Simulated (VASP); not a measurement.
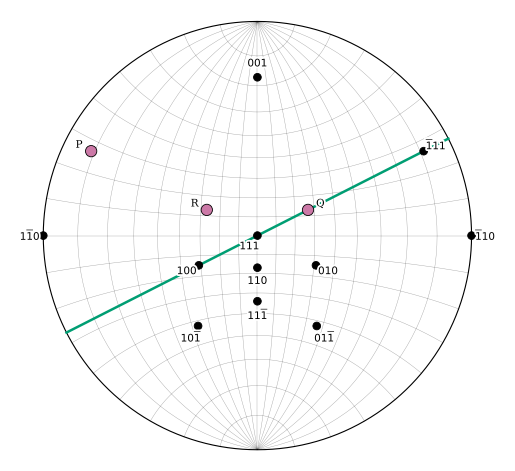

Stereographic projection of plane normals (upper hemisphere) centred on (1 1 1). Crystal: Cd2SeS, a cell listed in the Materials Project, as set up for an electronic-structure calculation. All values are computed from the atomic coordinates in the standard setting (tolerance 0.002 Å).

a = 4.298 Å, b = 4.298 Å, c = 7.008 Å, α = 90.00°, β = 90.00°, γ = 120.00°.

**Index the poles marked P, Q, R.**

P is (1 −1 1), in four indices (1 −1 0 1), 82.1° from the centre; Q is (0 1 1), in four indices (0 1 −1 1), 29.7° from the centre; R is (1 0 1), in four indices (1 0 −1 1), 29.7° from the centre.

**Which zone does the coloured great circle trace?**

The zone [0 1 −1]: its poles satisfy k − l = 0.

**What is the angle between the normals of (0 1 1) and (0 1 0), and what are their d_hkl = 1/|g|?**

28.0°; d = 3.287 Å and 3.722 Å.

Run time: the PBEsol single point behind this (4 atoms in its input) took 31 s of wall time on one MPI rank of Intel Xeon 6975P-C (Granite Rapids). The command was `mpirun -np 1 vasp_std > vasp.out`. The host was shared with other jobs, which can slow a run.
